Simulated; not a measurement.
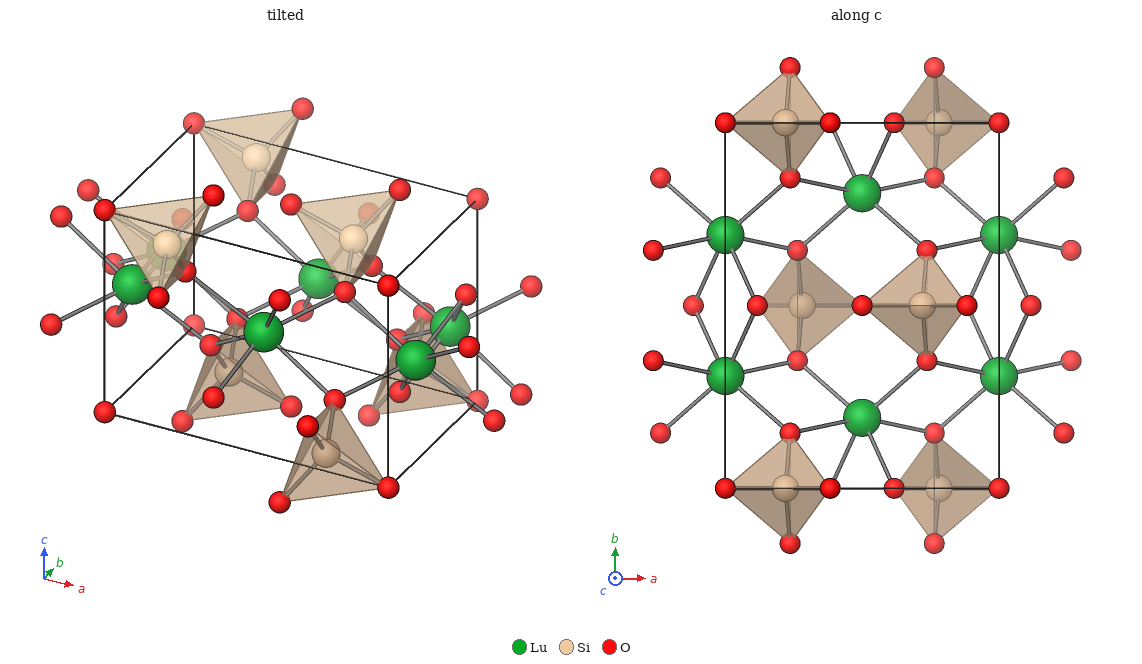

The figure gives a polyhedral picture of the atoms, viewed slightly off an axis and along the c axis. The frame is the conventional unit cell; atoms at its boundary are shown with their periodic copies. Some neighbours outside the box are added. Cell: a = 6.73 Å, b = 8.79 Å, c = 4.69 Å, α = 90.00°, β = 101.99°, γ = 90.00°.

The structure is a measured structure from the Crystallography Open Database, scaled to 98.4 % of the listed volume; no relaxation was done. A calculation with the program used it as input.

Q: Caption:

A: Chemical formula Lu2Si2O7. The atoms follow space group C2/m (No. 12); the Bravais lattice is base-centred monoclinic. With Z = 2, the cell contains 4 Lu, 4 Si, 14 O. The polyhedra are SiO4 tetrahedra; they share corners. The Lu atoms are each bonded to six O at about 2.2 to 2.3 Å. The Si atoms are each bonded to four O in a tetrahedral arrangement at about 1.6 Å. O takes three kinds of site: 2a with two Si in a linear arrangement at about 1.6 Å; 4i with two Lu and one Si (about 2.2 Å to Lu, 1.6 Å to Si); 8j with two Lu and one Si (about 2.2 to 2.3 Å to Lu, 1.6 Å to Si). The bonds build a three-dimensional framework.

Method used: unnamed code, DFT, PAW plane waves, r2SCAN. It ran with an energy cutoff of 500 eV, k-points about 0.24 Å⁻¹ apart, Methfessel-Paxton smearing of 0.25 eV, no spin polarisation.

Q: Predict the gap.

A: An insulator at this level, with a gap of 5.35 eV on the k-mesh.

Q: List the Bader charges.

A: Lu +2.27 e; Si +3.34 e; O -1.72 to -1.58 e.

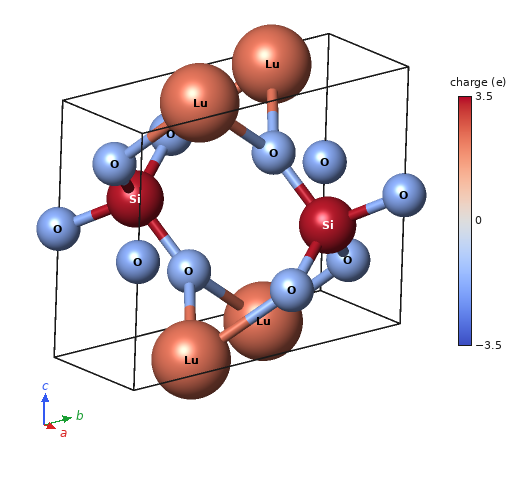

The atoms coloured by those charges. The run's cell of 11 atoms is drawn, so axes and origin can differ from the first picture.

Q: Is this an equilibrium geometry for the method given?

A: No. The largest force is 0.40 eV/Å, on O. The pressure is 3.8 GPa, so the cell would expand.

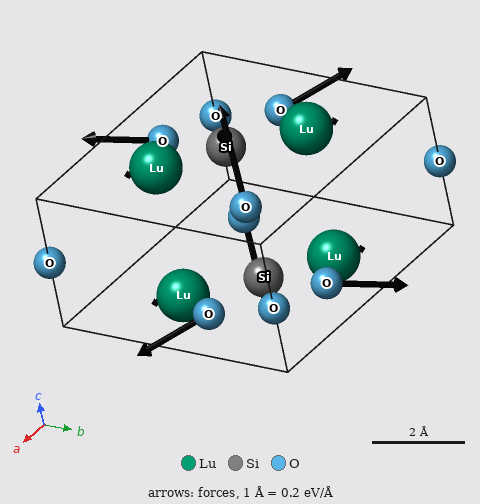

The forces as arrows. The run's cell of 11 atoms is drawn, so axes and origin can differ from the first picture.

Run time: the run behind this (11 atoms in its input) took 1.7 min (wall time) on one thread (processor not recorded). The program was a development build.
